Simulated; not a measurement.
Here is a crystal structure:

```
Si C
1.0
     4.34800    0.00000    0.00000
     0.00000    2.17400   -2.17400
     0.00000   10.76464   10.76464
Si C
6 6
Direct
  0.00000 0.00000 0.75245
  0.50000 0.50000 0.24755
  0.00000 0.00000 0.34853
  0.50000 0.50000 0.44951
  0.00000 0.00000 0.55049
  0.50000 0.50000 0.65147
  0.75000 0.00000 0.44951
  0.25000 0.50000 0.55049
  0.75000 0.00000 0.65147
  0.25000 0.50000 0.75245
  0.75000 0.00000 0.24755
  0.25000 0.50000 0.34853
```

**Work out the structure from the coordinates.**

Formula: SiC. The cell holds 12 atoms (6 Si, 6 C), Z = 6. Si takes three kinds of site: two a cell with three C in a trigonal pyramidal arrangement at 1.88 Å; two a cell with four C in a tetrahedral arrangement at 1.88 Å; two a cell with four C in a tetrahedral arrangement at 1.88 Å. C takes three kinds of site: two a cell with four Si in a tetrahedral arrangement at 1.88 Å; two a cell with four Si in a tetrahedral arrangement at 1.88 Å; two a cell with three Si in a trigonal pyramidal arrangement at 1.88 Å. The contacts within bonding distance build SiC layers parallel to (001).

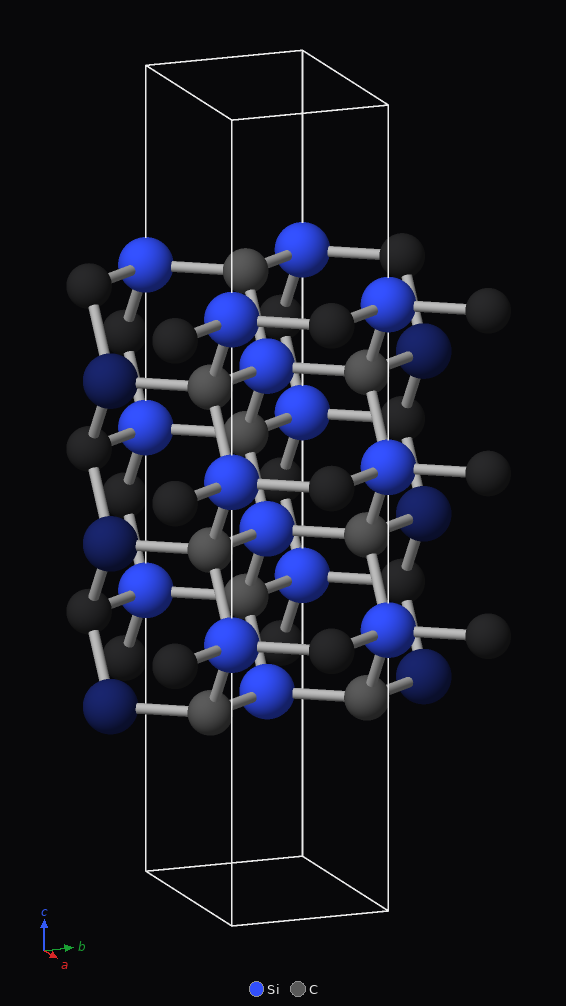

We look at a ball-and-stick model of the crystal slightly off an axis. The lines enclose the simulation cell; boundary atoms appear with their images. Neighbours across the faces are drawn wherever a bond reaches them, in fainter colours.

The cell started as a structure as deposited in the Crystallography Open Database. The crystal was then opened or pressed together across a cut. It was the input of a calculation with the program.

At this level of theory the run's own cell isn't at rest (forces up to 3.2 eV/Å), so its distances can differ from those at equilibrium, the more so the softer the solid.

Time and hardware: the PBE single point behind this (12 atoms in its input) took 17 s (wall time) on 2 threads of Intel Xeon Platinum 8259CL (Skylake/Cascade Lake), with a peak memory of 0.6 GiB. Launch command: `dft run input.yaml --threads 2 --pin off --max-ram 5120MiB --backend cpu --events-out ev --progress --plain --runs-dir out`. The host was shared, and the program was a development build.
